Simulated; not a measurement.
Ga2AsP: several calculations on one system

Part 1: Relaxation

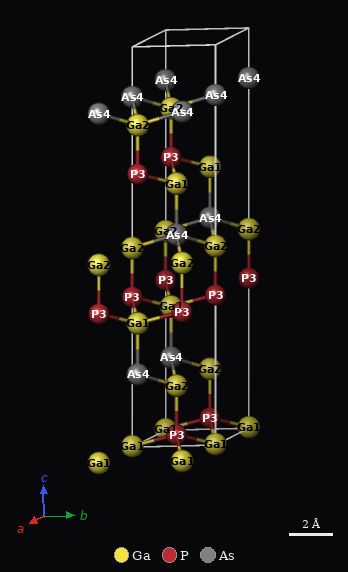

Starting structure of solid Ga2AsP (set up in R3m). A ball-and-stick model of the conventional cell (3 times the calculation's cell), repeated 2 × 1 × 1 with one cell outlined, seen slightly off an axis. Lengths and directions refer to the drawn axes.

Level of theory: DFT PBE, scalar-relativistic, plane waves, PAW.

The input:
```yaml
crystal:
  lattice:
    - [1.965109438, 1.134556463, 6.4172648725]
    - [-1.965109438, 1.134556463, 6.4172648725]
    - [0.0, -2.2691129261, 6.4172648725]
  atoms:
    - { symbol: Ga, position: [0.9975557, 0.9975557, 0.9975557] }
    - { symbol: Ga, position: [0.50249104, 0.50249104, 0.50249104] }
    - { symbol: P, position: [0.62501978, 0.62501978, 0.62501978] }
    - { symbol: As, position: [0.12493347, 0.12493347, 0.12493347] }
basis:
  ecutwfc: 420
kpoints:
  mp_grid: { grid: [12, 12, 12] }
hamiltonian:
  xc: pbe
scf:
  occupations: { method: gaussian, width: 0.02 }
output:
  forces: true
  stress: true
  eigenvalues: true
relax:
  adjacent_minimum: "off"
  f_tol: 0.005
  max_steps: 80
  cell: { stress_tol: 0.05 }
```

Launched with:
```bash
dft run input.yaml --threads 2 --pin off --max-ram 5120MiB --backend cpu --events-out ev --progress --plain --runs-dir out
```

What does the optimiser find from here?

Answer. Over 3 accepted moves (4 points after the start) the energy falls by 6.3 meV per atom. Largest force component: 0.038 eV/Å at the start, 0.0032 eV/Å at the end. The pressure goes from 2.66 to 0.00 GPa. At 1 point the geometry stayed and the basis and grid were re-selected for the new cell (energy shift of 0.2 meV per atom at most each time). No atom moves by more than 0.005 Å relative to the cell. The volume changes by +3.6 %, with a = b 3.930 → 3.976 Å (+1.2 %), c 19.252 → 19.494 Å (+1.3 %). Some distances before and after: Ga1–As4 2.452 → 2.483 Å, Ga2–As4 2.424 → 2.454 Å, Ga1–P3 2.391 → 2.419 Å, Ga2–P3 2.359 → 2.386 Å. The space group stays R3m (No. 160).

After the run, drawn alike:

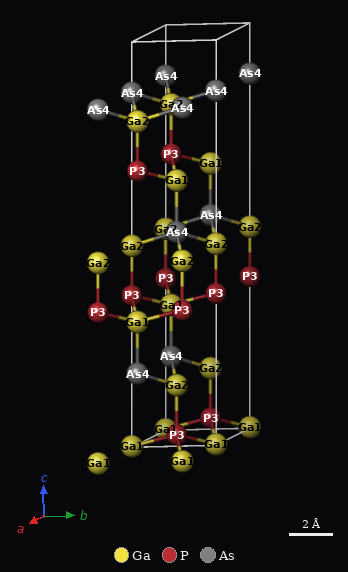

Part 2: Relaxation

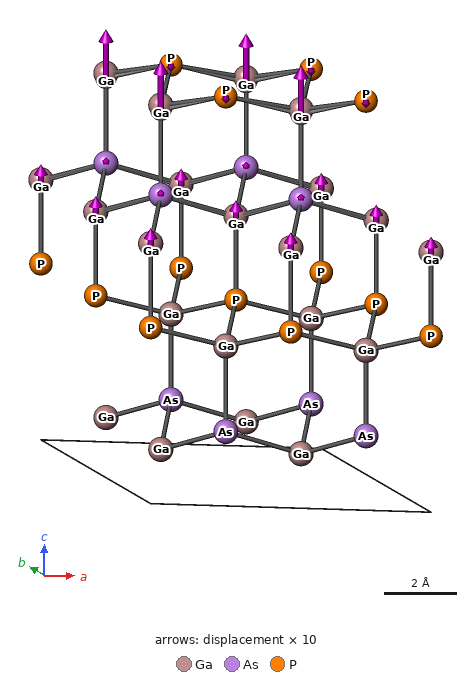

A constrained relaxation of a slab of composition Ga$_{2}$AsP (cut from the R3m phase). The starting structure is drawn faded, the final one solid; purple arrows show the displacements, magnified 10 times.

Style: ball-and-stick. Shown: the 2 × 2 repeat of the cell, outlined in the plane, without the vacuum, slightly off an axis.

Case: clean slab, lower half held. The slab is the (0 0 1) face of Ga2AsP. 4 atoms are held fixed.

Method: DFT PBE, scalar-relativistic, plane waves, PAW. (plane-wave cutoff 420 eV; k-point mesh 9 × 9 × 1; occupations gaussian; smearing width 0.05 eV; no spin polarisation; dipole correction; atoms relaxed in a fixed cell; force threshold 0.03 eV/Å; at most 70 steps)

> Which element moves most?

Gallium: up to 0.14 Å, against 0.02 Å for phosphorus.

> What did the optimiser do to the structure, and how much energy did it gain?

After 4 geometry steps the energy has fallen by 61.4 meV per cell of the calculation. Largest force component left free by the constraints: 0.73 eV/Å at the start, 0.0094 eV/Å at the end. A Ga atom moves most: 0.14 Å along the normal (+c). Largest moves by element: Ga 0.14 Å, P 0.02 Å, As 0.02 Å. The lattice vectors keep their values. Among the contacts that change: As–Ga 2.483 → 2.608 Å, Ga–P 2.386 → 2.437 Å, Ga–P 2.419 → 2.372 Å, As–Ga 2.454 → 2.443 Å. Among the angles between lasting bonds that change: As–Ga–P 108.4° → 104.6°, P–Ga–P 110.6° → 113.9°, Ga–P–Ga 110.6° → 113.9°. The run took 2.8 min on 2 threads of Intel(R) Xeon(R) Processor @ 2.50GHz (Skylake/Cascade Lake), on a shared host, peak memory 0.76 GiB.

Part 3: Scan

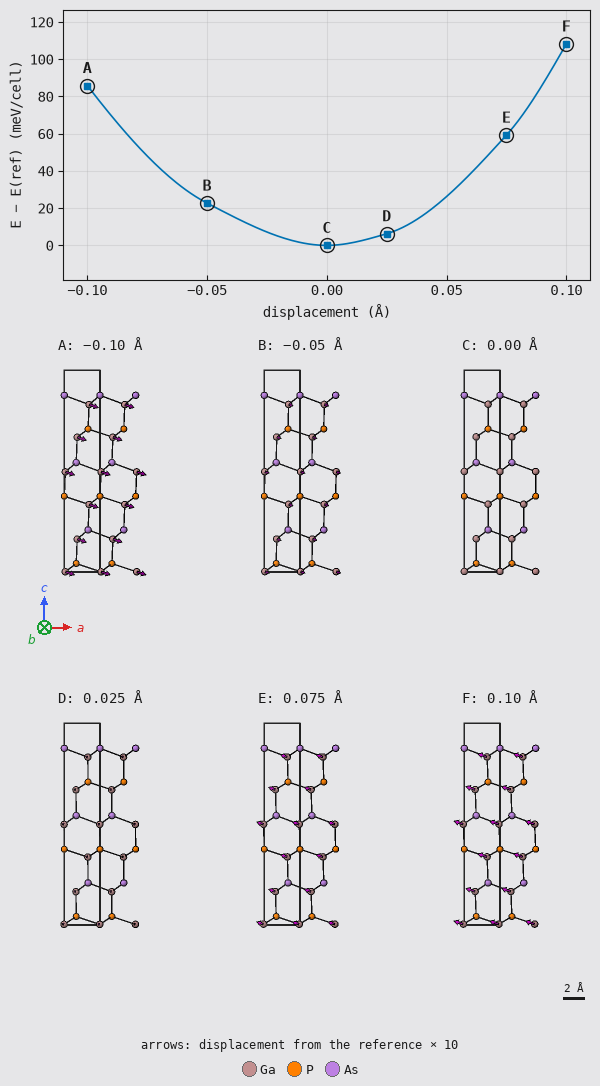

Crystalline Ga2AsP (R3m): the whole Ga sublattice is shifted rigidly, towards the nearest copy of atom 3 (P) at 2.391 Å, all else fixed. The lettered frames are marked on the plot. A ball-and-stick model of the conventional cell (3 times the calculation's cell), repeated 2 × 2 × 1 with one cell outlined, seen along the b axis. Purple arrows: displacements from the reference. Lengths and directions refer to the drawn axes.

All numbers below come from DFT PBE, scalar-relativistic, plane waves, PAW. Set-up: plane-wave cutoff 420 eV; k-point mesh 12 × 12 × 12; occupations gaussian; smearing width 0.05 eV; no spin polarisation. Energies (free energies at the smearing named) are counted from the cell as listed in its source, which wasn't relaxed.

Read off the main features of the energy profile.

Answer. Of the computed points the lowest is at the displacement 0.00 Å, 0.0 meV/cell. At the ends of the scan the energy is 85.9 meV/cell (−0.10 Å) and 108.2 meV/cell (0.10 Å). A fit over the points gives a curvature at zero of about 19 eV/Å² per cell. The well is lopsided: at ±0.100 Å the energy is 1.3 times higher on the positive side. At the highest point the shortest interatomic distance is 2.29 Å, against 2.36 Å in the reference. The distortion takes the space group from R3m to Cm.

The computed points:

| displacement (Å) | E − E(ref) (meV/cell) |
| --- | --- |
| −0.100 | 85.9 |
| −0.050 | 22.7 |
| 0.000 | 0.0 |
| 0.025 | 6.3 |
| 0.075 | 59.3 |
| 0.100 | 108.2 |
